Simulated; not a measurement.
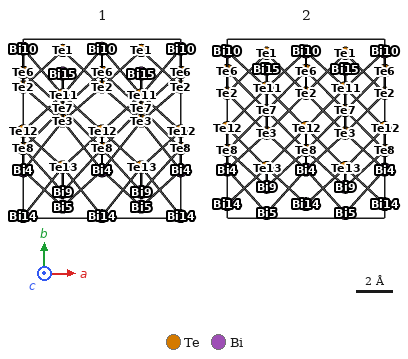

Two geometries of a slab of composition Bi2Te3 (cut from the R3m phase), drawn at one scale. One is the start of a relaxation, the other its converged end. Style: ball-and-stick. Shown: the 2 × 1 repeat of the cell, outlined in the plane, without the vacuum, along the c axis.

Theory: DFT PBE, scalar-relativistic, plane waves, PAW. (plane-wave cutoff 420 eV; k-point mesh 8 × 4 × 1; occupations gaussian; smearing width 0.1 eV; no spin polarisation; dipole correction; atoms relaxed in a fixed cell; force threshold 0.02 eV/Å; at most 60 steps)

Which one is relaxed?

Structure 1 is the relaxed one. Case: (0 1 2) slab, atoms relaxed. The slab is the (0 1 2) face of Bi2Te3. The largest move relative to the structure's centre is that of Bi14, 0.76 Å at 64° to the normal (+c side). Largest moves by element: Bi 0.76 Å, Te 0.72 Å. The cell doesn't change. Near-neighbour distances that change, for instance: Te13–Bi14 3.149 → 3.802 Å, Te8–Bi9 3.149 → 3.681 Å, Te3–Bi4 3.149 → 3.669 Å, Te8–Te12 3.270 → 3.789 Å. Bond angles that change, for instance: Bi9–Bi10–Bi14 82.1° → 96.6°, Bi10–Te11–Bi10 90.5° → 78.7°, Te11–Bi10–Te11 90.5° → 78.7°. The energy falls by 1.651 eV per cell of the calculation in 8 accepted moves (9 points after the start). The largest force component goes from 1.3 to 0.0097 eV/Å. The line search rejected the trial step at point 5 of the run, counted from 0.

The PBE relaxation behind this (15 atoms in its input) took 25 min (wall time) on 2 threads of Arm Neoverse V2, with a peak memory of 3 GiB. Launch command: `dft run input.yaml --threads 2 --pin off --max-ram 5120MiB --backend cpu --events-out ev --progress --plain --runs-dir out`. The host was shared, and the program was a development build.
